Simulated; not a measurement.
**GaN: geometry relaxation (part 3 of 3)**

The same run, continued: GaN (slab, 4 atoms in the cell); DFT PBEsol, scalar-relativistic, plane waves, PAW, PAW set soft_1, no spin polarisation; cutoff 420 eV, 9×9×1 k-mesh, Gaussian smearing of 0.05 eV. The structure derives from a Materials Project entry. The input holds or restrains some coordinates.

Geometry of the input (Å; fractional positions):
```
3.1808  0.0000  0.0000
-1.5904  2.7547  0.0000
0.0000  0.0000  17.2464
N  0.0000  0.0000  0.4059
Ga 0.3333  0.6667  0.4435
N  0.3333  0.6667  0.5565
Ga 0.6667  0.3333  0.5941
```

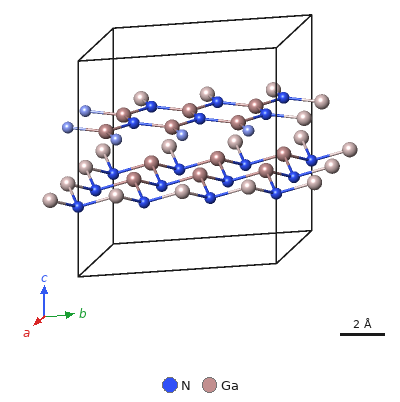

**Figure 1.** The geometry at step 7 of the log (ball-and-stick view of the 2 × 3 repeat of the cell, with the vacuum cut short, seen slightly off an axis; neighbours outside the cell are drawn fainter).

Summary:

- outcome: converged under the restraints of the input
- electrons treated: 36
- free energy: −8243.2317 eV
- vacuum level above the Fermi level, top face: 3.01 eV
- vacuum level above the Fermi level, bottom face: 6.88 eV
- Fermi energy: −0.234 eV
- gap on the k-point mesh: 0.29 eV
- final volume: 151.12 Å³
- vacuum level above the Fermi level (upper face): 3.01 eV
- largest force (length of the vector) at the end, held atoms and coordinates included: 2.991 eV/Å
- wall time: 17 s
- peak memory: 0.43 GiB

Remarks:

Notes on the run: the PAW datasets were made with another functional.

Hardware: one thread of Intel Xeon 6975P-C (Granite Rapids). The host was shared, and the program was a development build.
